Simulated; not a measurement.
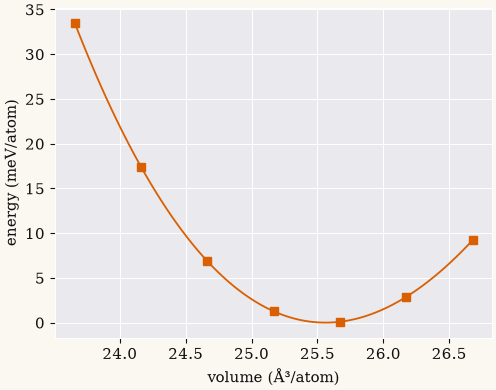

The figure shows the energy against volume for InP, space group F-43m (No. 216).

Starting cell:
```cif
data_structure
_symmetry_space_group_name_H-M 'P 1'
_symmetry_Int_Tables_number 1
_cell_length_a 4.1444
_cell_length_b 4.1444
_cell_length_c 4.1444
_cell_angle_alpha 60.000
_cell_angle_beta 60.000
_cell_angle_gamma 60.000
_cell_volume 50.33
loop_
_atom_site_label
_atom_site_type_symbol
_atom_site_fract_x
_atom_site_fract_y
_atom_site_fract_z
_atom_site_occupancy
In1 In 0.00000 0.00000 0.00000 1
P1 P 0.75000 0.75000 0.75000 1
```

How it was computed, with an electronic-structure code: plane-wave DFT, no spin polarisation; energies at scaled volumes of the given cell, shape and fractions fixed, counted from the fit's minimum, third-order Birch-Murnaghan fit. Level: PBE with D4.

k mesh 8×8×8; occupations Fermi–Dirac; smearing width 0.05 eV; potentials built-in PAW; wave cutoff 420 eV; density cutoff 1680 eV.

This calculation gives: equilibrium volume 25.56 Å³/atom and bulk modulus 65.5 GPa.

Now the level changes from PBE with D4 to r2SCAN with D4. The second calculation uses wave cutoff 500.0 eV. How do these quantities change?

The equilibrium volume hardly changes (25.56 and 25.51 Å³/atom) and the bulk modulus rises from 65.5 to 70.2 GPa (+7.2 %).

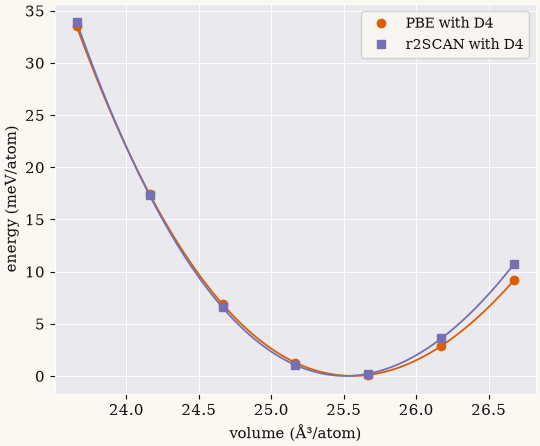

The two results together.

V0 and the bulk modulus come from third-order Birch–Murnaghan fits.

Wall time of the runs with 2 atoms in the input: PBE+D4 single point (7 runs), 1.1 to 1.6 s each; r2SCAN+D4 single point (7 runs), 2.5 to 3 s each; PBE+D4 equation of state, 9 s; r2SCAN+D4 equation of state, 19 s. They ran on 2 threads of Arm Neoverse V2. Each time covers all that its run computed. The hosts were shared, so the times are rough. The program was a development build.
